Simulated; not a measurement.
**ScIn3: one change and its effect**

System: ScIn3 (4 atoms in the cell).
Method of the first run: DFT r2SCAN, scalar-relativistic, plane waves, PAW, no spin polarisation.

The structure derives from an entry of the Crystallography Open Database. Text and figures count atoms from 1; the logs count them from 0 in places.

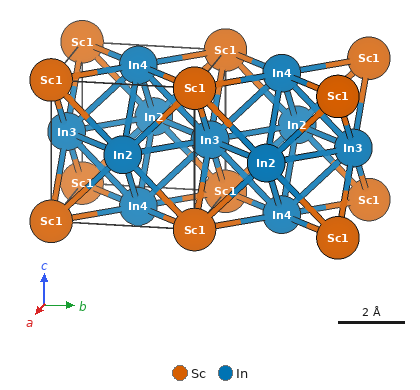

**Figure 1.** The structure as given in the input (ball-and-stick view of the cell of the calculation, repeated 1 × 2 × 1, seen slightly off an axis; atoms are numbered from 1 in the order of the input). Near neighbours in the crystal (not all of them lie inside the picture): Sc has 12 In at 3.15 Å; In has 8 In at 3.15 Å and 4 Sc at 3.15 Å.

## Input, the first run
```yaml
crystal:
  lattice:
    - [4.46, 0.0, 0.0]
    - [0.0, 4.46, 0.0]
    - [0.0, 0.0, 4.46]
  atoms:
    - { symbol: Sc, position: [0.0, 0.0, 0.0] }
    - { symbol: In, position: [0.0, 0.5, 0.5] }
    - { symbol: In, position: [0.5, 0.0, 0.5] }
    - { symbol: In, position: [0.5, 0.5, 0.0] }
basis:
  ecutwfc: 500
kpoints:
  mp_grid: { grid: [4, 4, 4] }
hamiltonian:
  xc: r2scan
scf:
  occupations: { method: gaussian, width: 0.1 }
output:
  forces: true
  stress: true
  eigenvalues: true
```

Hardware: 2 threads of an x86-64 CPU, shared host.

## Output, shortened to warnings, some set-up lines, iterations and results (the first run)
```
Basis set: ecut = 500 eV, 2301 PW (Γ), exchange–correlation on 144×144×144 points (64 copies of the dense FFT grid, shifted against one another)
Symmetry: 48 space group operations
k-points: 10 of 64
Initial density: superposition of atomic densities (neutral atoms: chi_scale 0, normalization atom), corrected by the library's trained network
[...]
SCF iter   1: F=—  HF=-18977.648932 eV  |F-HF|=—  |Δ(HF+E_count)|=         —  Δρ=1.16e-2  dr2=1.57e-1  dr2_τ=1.68e-2  ethr=1.77e-3  ⟨swp⟩=5.9  Hψ=1182  notcnv=0
SCF iter   2: F=—  HF=-18977.672022 eV  |F-HF|=—  |Δ(HF+E_count)|=   2.31e-2  Δρ=3.98e-3  dr2=1.97e-2  dr2_τ=1.09e-3  ethr=3.14e-4  ⟨swp⟩=2.5  Hψ=669  notcnv=0  defer=6
SCF iter   3: F=—  HF=-18977.669705 eV  |F-HF|=—  |Δ(HF+E_count)|=   2.32e-3  Δρ=1.35e-3  dr2=2.71e-3  dr2_τ=8.52e-5  ethr=3.94e-5  ⟨swp⟩=3.0  Hψ=551  notcnv=0  defer=6
SCF iter   4: F=—  HF=-18977.670386 eV  |F-HF|=—  |Δ(HF+E_count)|=   6.81e-4  Δρ=2.99e-4  dr2=1.49e-4  dr2_τ=1.53e-6  ethr=5.42e-6  ⟨swp⟩=2.0  Hψ=349  notcnv=0  defer=6
SCF iter   5: F=—  HF=-18977.670448 eV  |F-HF|=—  |Δ(HF+E_count)|=   6.18e-5  Δρ=7.78e-5  dr2=5.03e-6  dr2_τ=2.88e-7  ethr=2.97e-7  ⟨swp⟩=2.1  Hψ=460  notcnv=0  defer=6
SCF iter   6: F=—  HF=-18977.670450 eV  |F-HF|=—  |Δ(HF+E_count)|=   2.81e-6  Δρ=2.25e-5  dr2=6.19e-7  dr2_τ=2.21e-8  ethr=1.01e-8  ⟨swp⟩=2.0  Hψ=511  notcnv=0  defer=6
SCF iter   7: F=-18977.670451 eV  HF=-18977.670451 eV  |F-HF|=4.50e-8  |Δ(HF+E_count)|=   2.00e-7  Δρ=6.69e-6  dr2=3.83e-8  dr2_τ=1.95e-9  ethr=2.00e-10  ⟨swp⟩=8.4  Hψ=1321  …
SCF 1 converged in 7 iterations: F = -18977.670451 eV  dr2 = 3.83e-8
SCF converged after 7 iterations
Free energy (F): -18977.670451 eV
Harris-Foulkes:  -18977.670451 eV  (|F-HF|=4.50e-8)
Internal energy: -18977.653866 eV  (E = F + TS)
E sigma→0 (E₀):  -18977.662159 eV
Entropy (-TS):   -0.016584 eV (-4.146 meV/atom)
Fermi energy:    12.354634 eV
--- Per-component energies (eV) ---
  E_band       = -173.417177
  E_kinetic    = 992.723051
  E_local      = -3737.588819  (includes V_loc(G=0)·N_el)
  E_nonlocal   = 1181.992021
  E_hartree    = 1439.407495
  E_xc         = -707.271229
  E_vxc        = -468.589472  (∫ρ·V_xc dr)
  E_paw        = -13512.786814  (= ΣΔE_a)
  E_vpaw       = -1053.246062  (= ΣTr[D̂ρ^β])
  E_aug_tail   = 0.000028  (compensation charges beyond the density's cutoff)
  E_vtau       = 32.471573  (kinetic-family band-sum trace: ∫τ·v_τ [+ j·A + Jᵃ·Aᵃ] dr)
  E_ewald      = -4636.787746
  E_core_change = 2.658146  (= ΣΔE_core)
  E_smearing   = -0.016584  (= −TS)
  E_closure    = 0.000000  (closes the sum)
  Σ components = -18977.670451   (vs F -18977.670451, Δ=0.00e0)
--- Forces (eV/Å), atoms counted from 1 ---
  atom   1  Sc     0.00000000    -0.00000000    -0.00000000
  atom   2  In     0.00000000    -0.00000000     0.00000000
  atom   3  In     0.00000000    -0.00000000     0.00000000
  atom   4  In     0.00000000    -0.00000000    -0.00000000
  max |Σ_I F_I| component: 5.32e-29 eV/Å
--- Stress (GPa, compression-positive) ---
        2.388377       0.000000       0.000000
        0.000000       2.388377       0.000000
        0.000000       0.000000       2.388377
  P = ⅓ Tr σ = 2.3884 GPa (23.884 kbar)
```

The second run used a changed input.

## The two runs side by side

| quantity | the first run | the second run |
| --- | --- | --- |
| outcome | converged | converged |
| free energy per atom (eV) | −4744.4176 | −4744.4116 |
| energy per atom, smearing taken to zero (eV) | −4744.4155 | −4744.4105 |
| gap on the mesh (eV) | 0.00 | 0.00 |
| pressure (GPa) | 2.39 | 1.40 |
| largest force (eV/Å) | 0.000 | 0.000 |
| SCF iterations | 7 | 7 |
| irreducible k-points | 10 | 20 |
| plane waves at Γ | 2301 | 2301 |
| wall time (shared host) | 1.1 s | 1.5 s |

What was changed in the input?

The change (lines with − go, lines with + come):
```diff
-  mp_grid: { grid: [4, 4, 4] }
+  mp_grid: { grid: [8, 8, 8], shift: [0.5, 0.5, 0.5] }
```

The free energy of the second run is 6.0 meV per atom higher, which measures how much it depends on this numerical setting. The pressure goes from 2.39 to 1.40 GPa. The number of SCF iterations is the same. The irreducible k-points go from 10 to 20.

## Output, shortened to warnings, some set-up lines, iterations and results (the second run)
```
Basis set: ecut = 500 eV, 2301 PW (Γ), exchange–correlation on 144×144×144 points (64 copies of the dense FFT grid, shifted against one another)
Symmetry: 48 space group operations
k-points: 20 of 512
Initial density: superposition of atomic densities (neutral atoms: chi_scale 0, normalization atom), corrected by the library's trained network
[...]
SCF iter   1: F=—  HF=-18977.608100 eV  |F-HF|=—  |Δ(HF+E_count)|=         —  Δρ=1.04e-2  dr2=9.69e-2  dr2_τ=1.75e-2  ethr=1.77e-3  ⟨swp⟩=6.0  Hψ=2427  notcnv=0
SCF iter   2: F=—  HF=-18977.647248 eV  |F-HF|=—  |Δ(HF+E_count)|=   3.91e-2  Δρ=4.02e-3  dr2=1.39e-2  dr2_τ=7.36e-4  ethr=1.94e-4  ⟨swp⟩=2.0  Hψ=1323  notcnv=0  defer=10
SCF iter   3: F=—  HF=-18977.645856 eV  |F-HF|=—  |Δ(HF+E_count)|=   1.39e-3  Δρ=1.22e-3  dr2=2.00e-3  dr2_τ=5.41e-5  ethr=2.78e-5  ⟨swp⟩=2.9  Hψ=1041  notcnv=0  defer=10
SCF iter   4: F=—  HF=-18977.646273 eV  |F-HF|=—  |Δ(HF+E_count)|=   4.17e-4  Δρ=2.95e-4  dr2=1.27e-4  dr2_τ=3.99e-6  ethr=4.01e-6  ⟨swp⟩=2.0  Hψ=713  notcnv=0  defer=10
SCF iter   5: F=—  HF=-18977.646325 eV  |F-HF|=—  |Δ(HF+E_count)|=   5.26e-5  Δρ=9.97e-5  dr2=1.00e-5  dr2_τ=2.67e-7  ethr=2.55e-7  ⟨swp⟩=2.9  Hψ=1061  notcnv=0  defer=10
SCF iter   6: F=—  HF=-18977.646336 eV  |F-HF|=—  |Δ(HF+E_count)|=   1.10e-5  Δρ=2.23e-5  dr2=6.16e-7  dr2_τ=2.18e-8  ethr=2.00e-8  ⟨swp⟩=2.5  Hψ=1026  notcnv=0  defer=10
SCF iter   7: F=-18977.646337 eV  HF=-18977.646337 eV  |F-HF|=3.77e-8  |Δ(HF+E_count)|=   1.24e-7  Δρ=5.39e-6  dr2=2.10e-8  dr2_τ=1.15e-9  ethr=2.00e-10  ⟨swp⟩=8.2  Hψ=2518  …
SCF 1 converged in 7 iterations: F = -18977.646337 eV  dr2 = 2.10e-8
SCF converged after 7 iterations
Free energy (F): -18977.646337 eV
Harris-Foulkes:  -18977.646337 eV  (|F-HF|=3.77e-8)
Internal energy: -18977.637929 eV  (E = F + TS)
E sigma→0 (E₀):  -18977.642133 eV
Entropy (-TS):   -0.008408 eV (-2.102 meV/atom)
Fermi energy:    12.363832 eV
--- Per-component energies (eV) ---
  E_band       = -173.602644
  E_kinetic    = 992.978711
  E_local      = -3738.137186  (includes V_loc(G=0)·N_el)
  E_nonlocal   = 1182.557395
  E_hartree    = 1439.853501
  E_xc         = -706.646845
  E_vxc        = -467.755381  (∫ρ·V_xc dr)
  E_paw        = -13514.113932  (= ΣΔE_a)
  E_vpaw       = -1055.347634  (= ΣTr[D̂ρ^β])
  E_aug_tail   = 0.000028  (compensation charges beyond the density's cutoff)
  E_vtau       = 32.397131  (kinetic-family band-sum trace: ∫τ·v_τ [+ j·A + Jᵃ·Aᵃ] dr)
  E_ewald      = -4636.787746
  E_core_change = 2.658146  (= ΣΔE_core)
  E_smearing   = -0.008408  (= −TS)
  E_closure    = -0.000000  (closes the sum)
  Σ components = -18977.646337   (vs F -18977.646337, Δ=0.00e0)
--- Forces (eV/Å), atoms counted from 1 ---
  atom   1  Sc    -0.00000000     0.00000000     0.00000000
  atom   2  In     0.00000000     0.00000000     0.00000000
  atom   3  In    -0.00000000    -0.00000000     0.00000000
  atom   4  In    -0.00000000     0.00000000    -0.00000000
  max |Σ_I F_I| component: 2.97e-29 eV/Å
--- Stress (GPa, compression-positive) ---
        1.397162       0.000000       0.000000
        0.000000       1.397162       0.000000
        0.000000       0.000000       1.397162
  P = ⅓ Tr σ = 1.3972 GPa (13.972 kbar)
```
